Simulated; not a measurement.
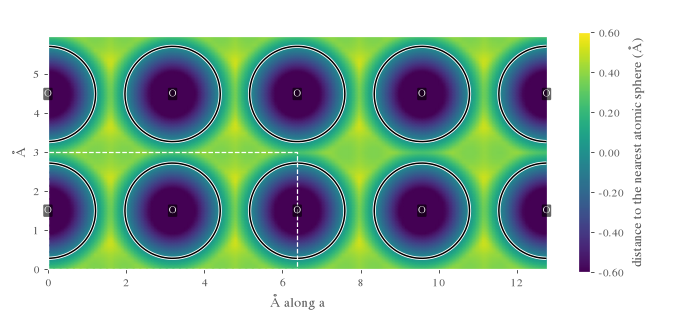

Map of the distance to the nearest atomic sphere in TaAlO4 (Cmmm, No. 65), computed on the section y = 0.250 (parallel to a and c; the dashed line is one cell). The black line marks the spheres' surfaces; positive values are empty space; unlabelled circles belong to atoms above or below the section.

The atoms' radii are Shannon crystal radii (six-coordinate where tabulated): Ta 0.78 Å, Al 0.68 Å, O 1.26 Å.

The cell is taken from the end point of a relaxation with DFT r2SCAN, scalar-relativistic, plane waves, PAW.

```xyz
12
Lattice="6.3794 0.0000 0.0000 0.0000 6.4967 0.0000 0.0000 0.0000 2.9870" Properties=species:S:1:pos:R:3 pbc="T T T"
Ta    0.0000    0.0000    0.0000
Al    3.1897    0.0000    1.4935
O     4.4127    0.0000    0.0000
O     3.1897    4.5564    1.4935
O     3.1897    1.9402    1.4935
O     1.9666    0.0000    0.0000
Ta    3.1897    3.2483    0.0000
Al    0.0000    3.2483    1.4935
O     1.2230    3.2483    0.0000
O     0.0000    1.3081    1.4935
O     0.0000    5.1886    1.4935
O     5.1563    3.2483    0.0000
```

Where is the largest hole in this section, and how large is it?

Answer. At 0.250, 0.250, 0.765 (fractional), where the distance reaches 0.55 Å; it is enclosed by 4 O in a tetrahedral arrangement. It is the largest hole of the crystal.

How much of the crystal lies outside the spheres?

Answer. About 41 % of the cell's volume, and 51 % of this section's area.

What can pass through?

Answer. The largest sphere that fits anywhere has a diameter of 1.10 Å; the largest that can travel through the crystal, about 0.9 Å.

The r2SCAN cell relaxation behind this (6 atoms in its input) needed 1.8 min of wall time on one thread (processor not recorded). The program was a development build.
